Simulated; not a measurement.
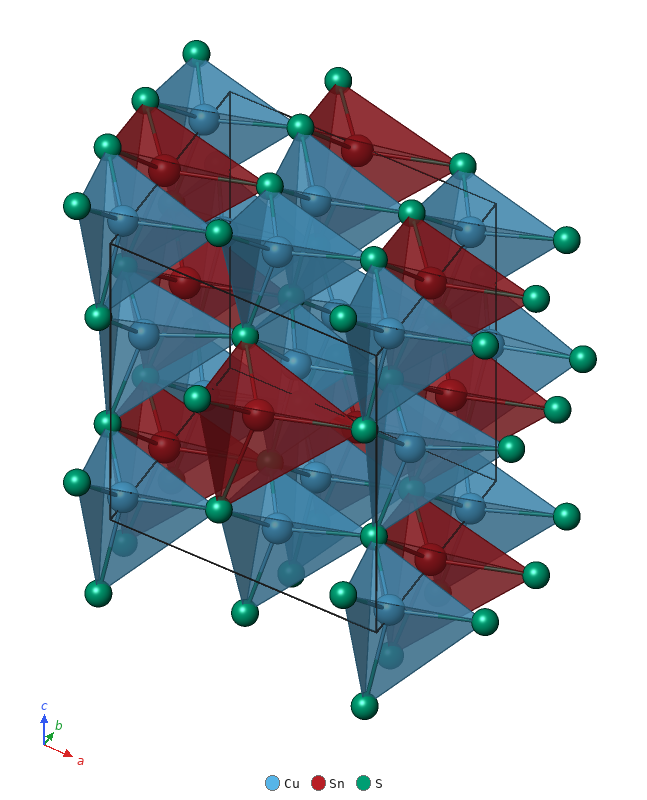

The structure above is drawn in polyhedral style and viewed slightly off an axis. Lines trace the edges of the conventional unit cell. Some atoms of the next cells are drawn as well. Cell: a = 6.65 Å, b = 11.51 Å, c = 6.65 Å, α = 90.00°, β = 109.52°, γ = 90.00°.

Provenance: a measured structure from the Crystallography Open Database, scaled to 99.6 % of the listed volume; not relaxed. An electronic-structure calculation with the program was run on it.

Characterise what is shown.

Answer. Composition: Cu2SnS3. The structure has Cc (No. 9) symmetry and a base-centred monoclinic lattice. Content of the cell: 8 Cu, 4 Sn, 12 S (Z = 4). The polyhedra are CuS4 tetrahedra and SnS4 tetrahedra; they share corners. The Cu atoms are each bonded to four S in a distorted tetrahedral arrangement at about 2.1 to 2.5 Å. Around each Sn lie four S in a tetrahedral arrangement at about 2.4 to 2.5 Å. S takes three kinds of site: 4a with three Cu and one Sn in a distorted tetrahedral arrangement (about 2.1 to 2.5 Å to Cu, 2.5 Å to Sn); 4a with three Cu and one Sn in a distorted tetrahedral arrangement (about 2.2 to 2.3 Å to Cu, 2.5 Å to Sn); 4a with two Cu and two Sn in a distorted tetrahedral arrangement (about 2.2 to 2.3 Å to Cu, 2.4 to 2.5 Å to Sn). The bonds build a three-dimensional framework.

Results below were computed with DFT, PAW plane waves, PBEsol; the settings were a kinetic-energy cutoff of 420 eV, k-points about 0.25 Å⁻¹ apart, cold smearing of 0.012 eV, no spin polarisation.

How large a gap does the method give, if there is one?

Answer. A semiconductor at this level, with a gap of 0.11 eV on the k-mesh.

What does a Bader analysis give?

Answer. Cu +0.46 e; Sn +1.27 e; S -0.73 e.

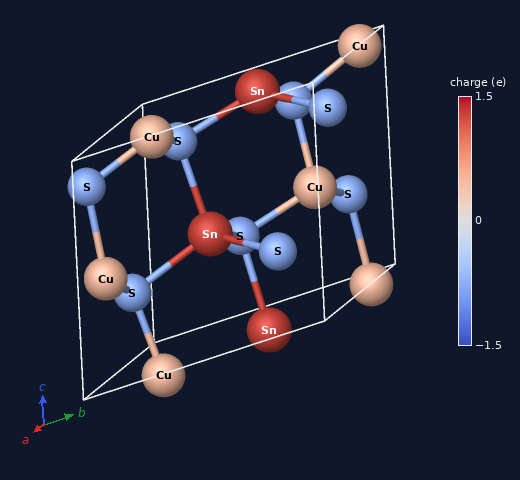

The atoms coloured by those charges. The run's cell of 12 atoms is drawn, so axes and origin can differ from the first picture.

Is this an equilibrium geometry for the method given?

Answer. No. The largest force is 1.37 eV/Å, on Sn. The pressure is -1.1 GPa. The stress isn't hydrostatic: its largest component is 1.9 GPa in size.

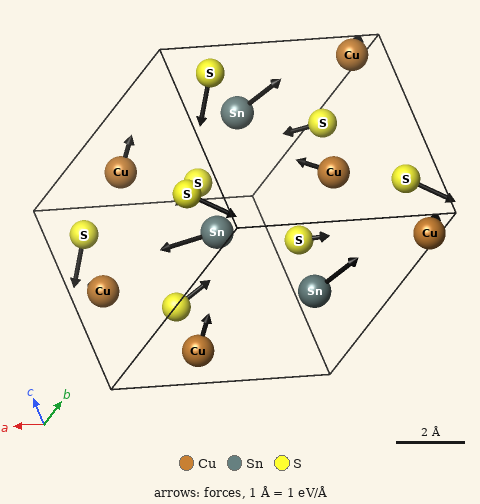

The forces as arrows. The run's cell of 12 atoms is drawn, so axes and origin can differ from the first picture.

The run behind this (12 atoms in its input) needed 4.6 min of wall time on one thread (processor not recorded). The program was a development build.
